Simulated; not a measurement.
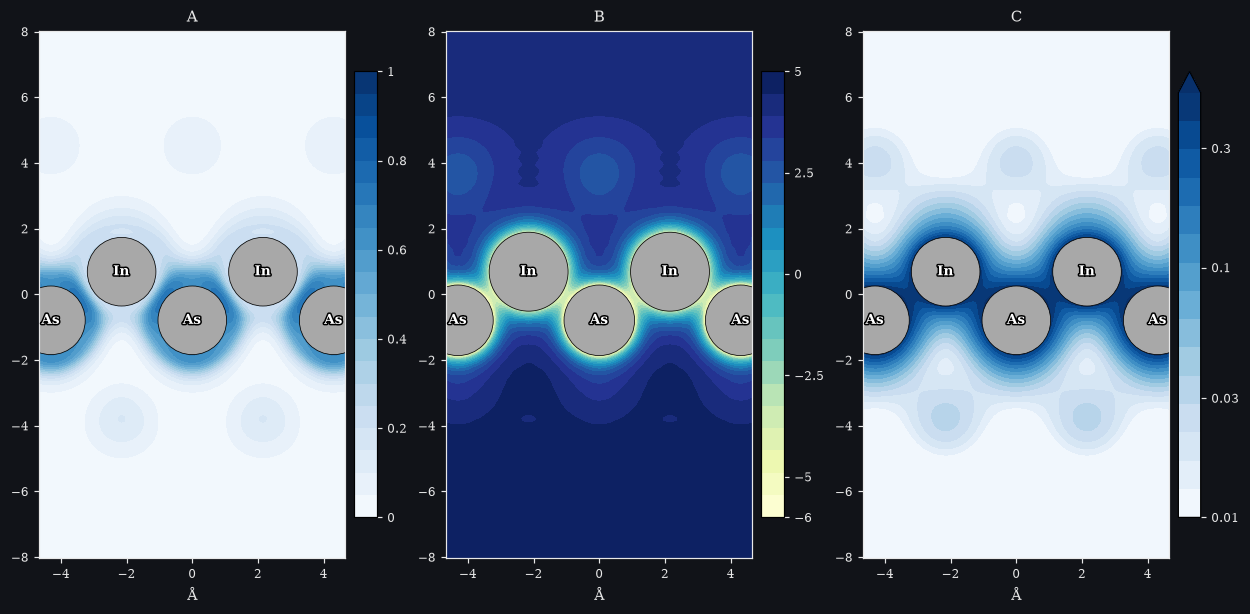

InAs (slab): 3 fields on the (010) plane of the calculation cell, a cut from vacuum to vacuum, with unlabelled colour scales. Grey discs cover the atomic cores.

Relaxed with some atoms held in place (force components of up to 0.5 eV/Å remain on those).

Method: DFT PBEsol, scalar-relativistic, plane waves, PAW.

```cif
data_structure
_symmetry_space_group_name_H-M 'P 1'
_symmetry_Int_Tables_number 1
_cell_length_a 4.3045
_cell_length_b 4.3045
_cell_length_c 24.6093
_cell_angle_alpha 90.000
_cell_angle_beta 90.000
_cell_angle_gamma 90.000
_cell_volume 455.98
loop_
_atom_site_label
_atom_site_type_symbol
_atom_site_fract_x
_atom_site_fract_y
_atom_site_fract_z
_atom_site_occupancy
As1 As 0.00000 0.50000 0.34540 1
In1 In 0.50000 0.50000 0.40724 1
As2 As 0.50000 0.00000 0.46908 1
In2 In 0.00000 0.00000 0.52921 1
As3 As 0.00000 0.50000 0.59276 1
In3 In 0.50000 0.50000 0.65685 1
```

Q: Which field does each panel show? The fields are: electron localisation function, electrostatic potential energy of an electron and valence pseudo-density.

A: Panel A: electron localisation function. Panel B: electrostatic potential energy of an electron (low next to the atoms, rising into the space between them). Panel C: valence pseudo-density. From the grid: In–As (2.61 Å): ρ at the midpoint is about 0.42 e/Å³; the ELF is about 0.55 at the midpoint.

A run of the PBEsol relaxation behind this (6 atoms in its input) took 2.5 min of wall time on 2 threads of Arm Neoverse N1, with a peak memory of 0.77 GiB. Launch command: `dft run input.yaml --threads 2 --pin off --max-ram 5120MiB --backend cpu --events-out ev --progress --plain --runs-dir out`. The host was shared with other jobs. The program was a development build.
